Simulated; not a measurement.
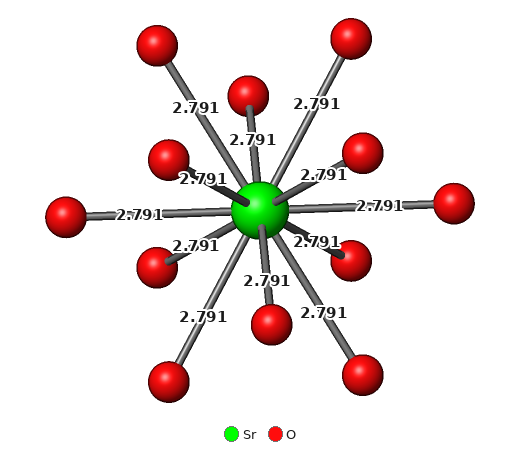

The surroundings of site Sr1 (at 0.000, 0.000, 0.000) in SrTiO3 (Pm-3m), with bond lengths in Å.

Source of the atomic positions: coordinates from a relaxation with the program, DFT PBE+U, scalar-relativistic, plane waves, PAW.

```yaml
crystal:
  lattice:
    - [3.94713, 0.00000, 0.00000]
    - [0.00000, 3.94713, 0.00000]
    - [0.00000, 0.00000, 3.94713]
  atoms:
    - { symbol: Sr, position: [0.00000, 0.00000, 0.00000] }
    - { symbol: Ti, position: [0.50000, 0.50000, 0.50000] }
    - { symbol: O, position: [0.50000, 0.00000, 0.50000] }
    - { symbol: O, position: [0.50000, 0.50000, 0.00000] }
    - { symbol: O, position: [0.00000, 0.50000, 0.50000] }
```

Bond valence s = exp((R0 − d)/b), R0 fitted to published crystal structures with b = 0.37 Å; R0 in Å: Sr2+–O 2.105.

**Calculate the bond-valence sum of Sr1 from the bonds drawn.**

12 × 0.157 = 1.88 v.u., against a formal valence of 2: underbonded (bonds long for this ion) by 0.12.

Further R0 (Å): Ti4+–O 1.801.

**And over the whole structure?**

| site | x, y, z | formal valence | bond-valence sum | difference |
| --- | --- | --- | --- | --- |
| Sr1 | 0.000, 0.000, 0.000 | +2 | 1.89 | -0.11 |
| Ti1 | 0.500, 0.500, 0.500 | +4 | 3.78 | -0.22 |
| O1 | 0.500, 0.000, 0.500 | −2 | 1.89 | -0.11 |

These sums include all anions within 5 Å. The global instability index (root mean square of the differences over all atoms) is 0.14 v.u.: moderate strain, common in real structures. Cells relaxed with PBE tend to have slightly long bonds, which lowers the sums.

Time and hardware: a run of the PBE+U cell relaxation behind this (5 atoms in its input) took 16 s of wall time on one thread of Intel Xeon 6975P-C (Granite Rapids), with a peak memory of 0.46 GiB. Launch command: `dft run input.yaml --threads 1 --pin off --max-ram 2560MiB --backend cpu --events-out ev --progress --plain --runs-dir out`. The host was shared, so the time is rough. The program was a development build.
